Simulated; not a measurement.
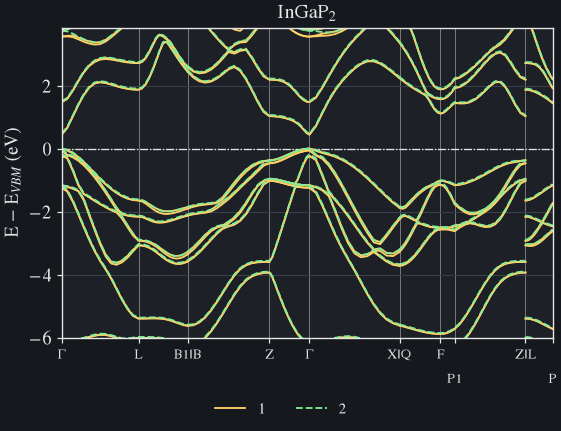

Band structures of InGaP₂, space group R3m (No. 160), 4 atoms in the primitive cell (a = 4.055 Å, c = 19.903 Å (hexagonal axes)), by two methods on the same cell. Each is counted from its own valence-band top.

### Which curve is which? The methods: PBEsol+SOC, PBEsol.

1 is PBEsol+SOC; 2 is PBEsol. PBEsol+SOC gives a gap of 0.45 eV along the path and PBEsol gives a gap of 0.48 eV along the path. Spin-orbit coupling splits levels that are degenerate without it.

Settings. PBEsol+SOC: built-in PAW, spin-orbit coupling, no magnetisation, 8×8×8 k mesh, 420 eV cutoff, Fermi-Dirac smearing of 0.05 eV. PBEsol: built-in PAW, no spin polarisation, no spin-orbit coupling, 8×8×8 k mesh, 420 eV cutoff, Fermi-Dirac smearing of 0.05 eV.

In reduced coordinates of the cell that was run, L is (0.5, 0, 0), B1 is (0.5, 0.187, −0.187), B is (0.813, 0.5, 0.187), Z is (0.5, 0.5, 0.5), X is (0.344, 0, −0.344), Q is (0.656, 0.344, 0), F is (0.5, 0.5, 0), P1 is (0.656, 0.656, 0.187) and P is (0.813, 0.344, 0.344). The PAW data sets were made with another functional. LDA, GGA and most meta-GGA functionals understate gaps. The cell comes from a database of computed structures, and whether it is the stable form of this composition wasn't checked.

Wall-clock times with 4 atoms in the input: PBEsol band structure, 43 s on one thread of Intel Xeon at 2.3 GHz; PBEsol band structure with spin-orbit coupling, 68 s on 2 threads of AMD EPYC 7R13 (Zen 3). The times give a sense of scale, and aren't a controlled comparison. The hosts were shared, and the program was a development build.
